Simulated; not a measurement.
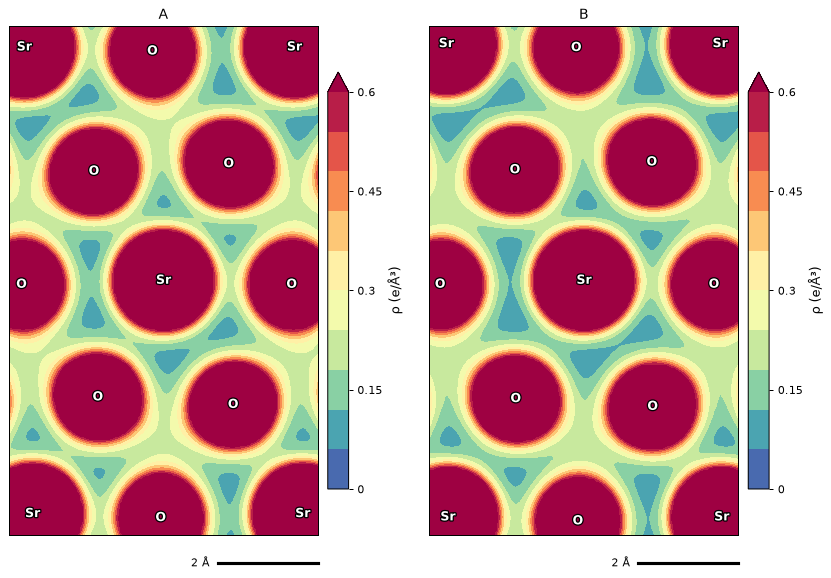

SrTiO3. The valence pseudo-density of two cells that differ in size and shape, on the (100) plane of each (indices in the axes of the calculation cell), at one length scale and on one colour scale: B has 11.4 Å³ an atom and A 10.7.

Method: DFT PBEsol, scalar-relativistic, plane waves, PAW.

In a PAW calculation such maps are meaningful between the atoms, not at the nuclei.

> What changes from the larger cell to the smaller?

From the larger cell to the smaller, one Sr–O contact goes from 2.59 to 2.56 Å, and the density at its midpoint from 0.21 to 0.23 e/Å³; the pressure goes from 6 to 21 GPa.

PAW datasets: the set soft_1.

Time and hardware: of two timed runs behind this (PBEsol single point), the shorter took 18 s of wall time and the longer 43 s, on 4 threads of Arm Neoverse N1. Shared hosts; development build.
